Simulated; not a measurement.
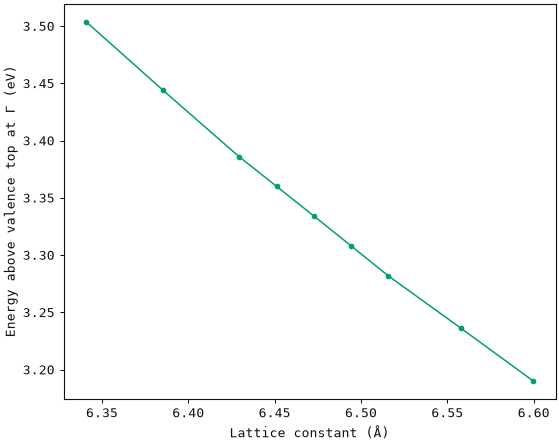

Lowest conduction level at Γ, counted from the valence-band top at Γ.

System: rocksalt NaI, space group Fm-3m (No. 225), 2 atoms in the primitive cell. The cell is scaled uniformly. Method: LDA, built-in PAW set, no spin polarisation, no spin-orbit coupling, 8×8×8 k mesh, 420 eV cutoff, Fermi-Dirac smearing of 0.02 eV.

**How does this level move from a = 6.341 Å to a = 6.600 Å?**

Γ falls by 0.31 eV.

**What is the deformation potential dE/d ln V?**

A straight line against ln V has a slope of −2.6 eV at Γ.

The values:
| cell | Γ (eV) | pressure (GPa) |
| --- | --- | --- |
| a = 6.341 Å | 3.50 | −0.7 |
| a = 6.385 Å | 3.44 | −1.1 |
| a = 6.429 Å | 3.39 | −1.4 |
| a = 6.451 Å | 3.36 | −1.5 |
| a = 6.473 Å | 3.33 | −1.6 |
| a = 6.494 Å | 3.31 | −1.8 |
| a = 6.516 Å | 3.28 | −1.9 |
| a = 6.558 Å | 3.24 | −2.1 |
| a = 6.600 Å | 3.19 | −2.3 |

The PAW data sets were made with another functional. Spin-orbit coupling is left out, which matters for I. LDA, GGA and most meta-GGA functionals understate gaps.

Cost: 9 timed runs behind this (inputs of 2 atoms) took 1.8 to 11 s of wall time each (median 3.1 s), on one thread of various Arm Neoverse and Intel Xeon processors. The hosts were shared with other jobs. The program was a development build.
